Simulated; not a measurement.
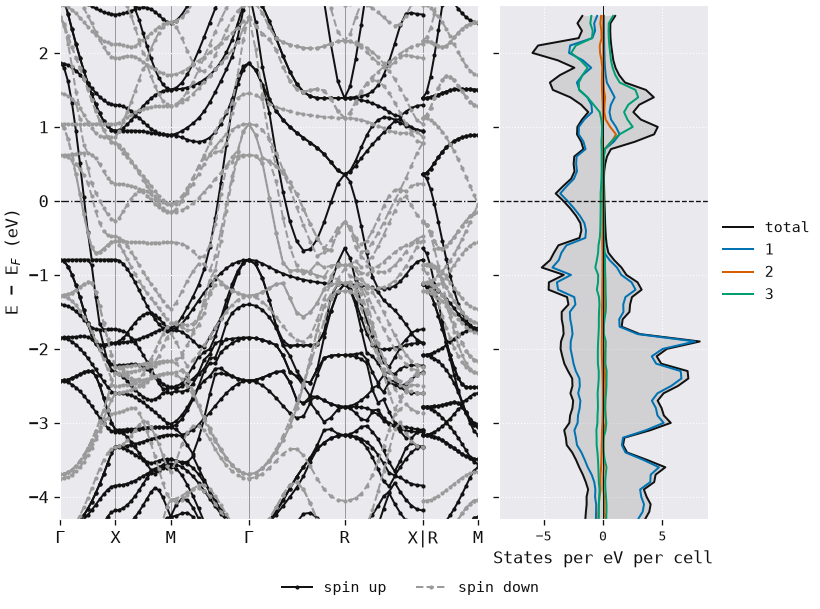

Band structure and density of states. Energies are counted from the Fermi level. The partial curves are projected on Löwdin-orthogonalised atomic shells. Spin-down states are drawn negative.

Structure: TiCo3, space group Pm-3m (No. 221), 4 atoms in the cell.

Level of theory: DFT r2SCAN, scalar-relativistic, plane waves, PAW, spin-polarised, 12×12×12 k mesh, 500 eV cutoff, Gaussian smearing of 0.1 eV.

**The numbered curves are projections. Which is which? The candidates: Co 3d, Co 4s, Ti 3d.**

1 is Co 3d; 2 is Co 4s; 3 is Ti 3d.

**Metal, semiconductor or insulator?**

A metal: bands cross the Fermi level along this path.

The run may have settled in a state above the lowest, so this need not be the ground state.

Cost: the r2SCAN single point behind this (4 atoms in its input) took 3.2 min of wall time on one thread of AMD EPYC 7R43 (Zen 3). The host was shared, so the time is rough. The program was a development build.
